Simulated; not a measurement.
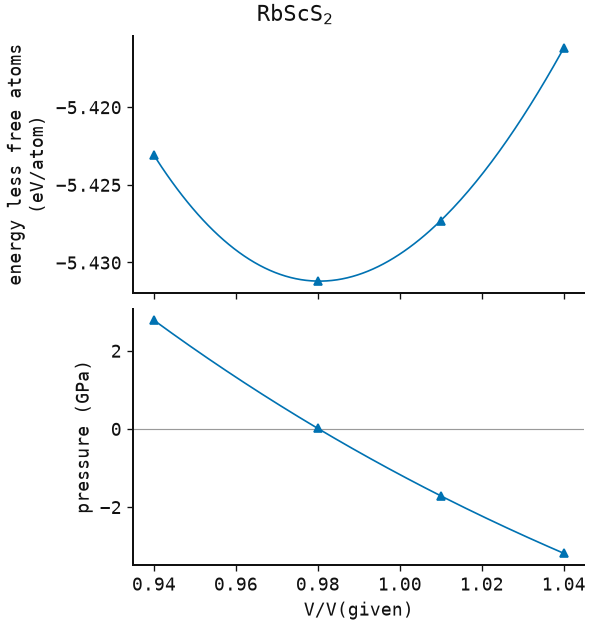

The plot gives the computed energy less free atoms and pressure against V/V(given) for RbScS₂, space group R-3m (No. 166).

Cell as given: a = 7.869 Å, b = 7.869 Å, c = 7.869 Å, α = 28.17°, β = 28.17°, γ = 28.17°; 4 atoms.

Method: periodic Kohn-Sham DFT of a crystal at fixed atoms, scaled to the stated factor times the given cell; pressure positive in compression, energy less spherical unpolarised free atoms. Level: PBEsol.

- method: all-electron LAPW
- relativity: scalar
- k mesh: 9×9×9
- occupations: Fermi–Dirac
- smearing width: 0.01 eV
- basis error target: 0.5 (meV/atom)
- nucleus: Gaussian

V(given) is 23.98 Å³/atom.

Give the values behind the plot as a table.

| V/V(given) | energy less free atoms (eV/atom) | pressure (GPa) |
| --- | --- | --- |
| 0.94 | −5.4231 | 2.778 |
| 0.98 | −5.4312 | 0.010 |
| 1.01 | −5.4273 | −1.714 |
| 1.04 | −5.4162 | −3.183 |

Caveats: the atomic fractions, and in a volume scan the shape, are frozen while scaling, which makes layered, chain and framework solids too stiff.

Timing: 4 timed runs behind this (inputs of 4 atoms) needed 80 to 86 s of wall time each, on one thread of Arm Neoverse V2. Launch command: `dft run input.yaml --threads 1 --pin off --max-ram 4096MiB --backend cpu --events-out ev --progress --plain --runs-dir out`. The hosts were shared, and the program was a development build.
